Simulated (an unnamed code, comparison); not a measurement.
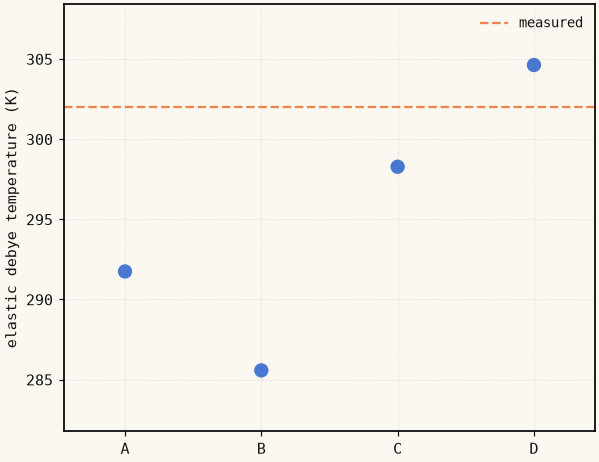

The picture above shows the elastic Debye temperature by several levels of theory beside the measured value for LuAs (rock salt), space group Fm-3m (No. 225). The labels are replaced by letters. In alphabetical order the cases are: LDA; PBE; PBEsol; r2SCAN.

Cell as given: a = 4.014 Å, b = 4.014 Å, c = 4.014 Å, α = 60.00°, β = 60.00°, γ = 60.00°; 2 atoms.

How it was computed, with the unnamed code: density functional and related methods for the ideal system with static nuclei, beside a published experiment.

The measurement: low-temperature specific heat; flux-grown single crystal.

### Which letter stands for which level of theory?

A: PBEsol (291.7 K); B: PBE (285.6 K); C: LDA (298.3 K); D: r2SCAN (304.6 K).

Keep in mind: about the measurement: derived from the fitted T^3 specific heat coefficient; about the measurement and the calculation: the low-temperature T³ specific heat gives the acoustic Debye temperature, the same quantity as the elastic one, here computed for static nuclei; runs made as convergence tests (coarser mesh, lower cutoff, thinner slab) are left out here.

Notes kept with the whole set of runs made for this paper; some concern runs or levels that aren't shown here:
- The PBE, cutoff lowered to 240 eV run 'relax cell and atoms' ended as not converged.
- The levels marked 'coarse k mesh' or 'cutoff lowered' are unconverged on purpose, to show what the saving costs.

Timing: 11 of the runs behind this (unnamed code; inputs of 2 atoms) took 7.2 s to 8.3 min of wall time each (median 54 s), on one thread of various Arm Neoverse and Intel Xeon processors (where recorded). Among them: PBE cell relaxation (2 runs), 7.2 to 13 s each; PBE+D3(BJ) cell relaxation, 54 s; r2SCAN cell relaxation, 98 s; r2SCAN elastic-constant run, 8.3 min. Each time covers all that its run computed. Some hosts were shared, and the unnamed code was a development build.
